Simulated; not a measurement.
# Single-point calculation, with input and output: H₂S

- system: H₂S (3 atoms in the cell)
- method: DFT PBE, scalar-relativistic, plane waves, PAW

The structure derives from a Materials Project entry. It belongs to a series of runs on one base structure; here: input drawn at random.

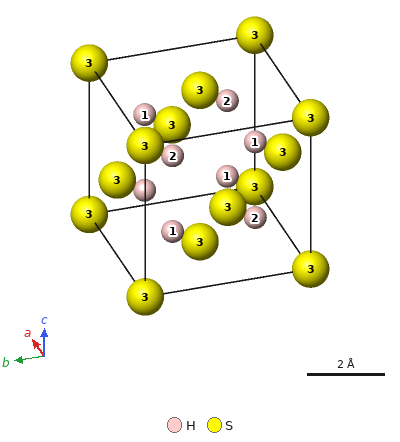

Figure 1. The structure as given in the input (ball-and-stick view of the cell 4 times as large as that of the calculation, set on its symmetry axes, seen at an oblique angle; atoms are numbered from 1 in the order of the input).

**Input file**
```yaml
crystal:
  lattice:
    - [0.0, 2.295309, 2.295309]
    - [2.295309, 0.0, 2.295309]
    - [2.295309, 2.295309, 0.0]
  atoms:
    - { symbol: H, position: [0.75, 0.75, 0.75], spin: 4.0 }
    - { symbol: H, position: [0.25, 0.25, 0.25] }
    - { symbol: S, position: [0.0, 0.0, 0.0] }
basis:
  ecutwfc: 420
kpoints:
  mp_grid: { grid: [6, 6, 6] }
hamiltonian:
  xc: pbe
scf:
  occupations: { method: methfessel_paxton, width: 0.39 }
  lower_state_search: "off"
output:
  forces: true
  stress: true
  eigenvalues: true
  populations: true
magnetization:
  spin_polarized: true
  magnetic_field: [0, 0, 10]
```

Machine: 1 CPU thread, shared host.

Launch command:
```bash
dft run input.yaml --threads 1 --pin off --max-ram 1331MiB --backend cpu --events-out ev --progress --plain --runs-dir out
```

**Output**
```
Error: inconsistent input (magnetization.magnetic_field, magnetization.spin_polarized): is a list, and a spin_polarized run has one axis for its moments and the field — type the one component along it in T, or set noncollinear: true in place of spin_polarized: true
```

**What the run reported**

```tsv
quantity	value
outcome	refused by the program
space group (tolerance 0.01 Å)	Fm-3m (225)
```

The program refused the input: “inconsistent input (magnetization.magnetic_field, magnetization.spin_polarized): is a list, and a spin_polarized run has one axis for its moments and the field — type the one component along it in T, or set noncollinear: true in place of spin_polarized: true”

Cost: the PBE single point behind this (3 atoms in its input) lasted 0.07 s of wall time on one thread (processor not recorded). The program was a development build.
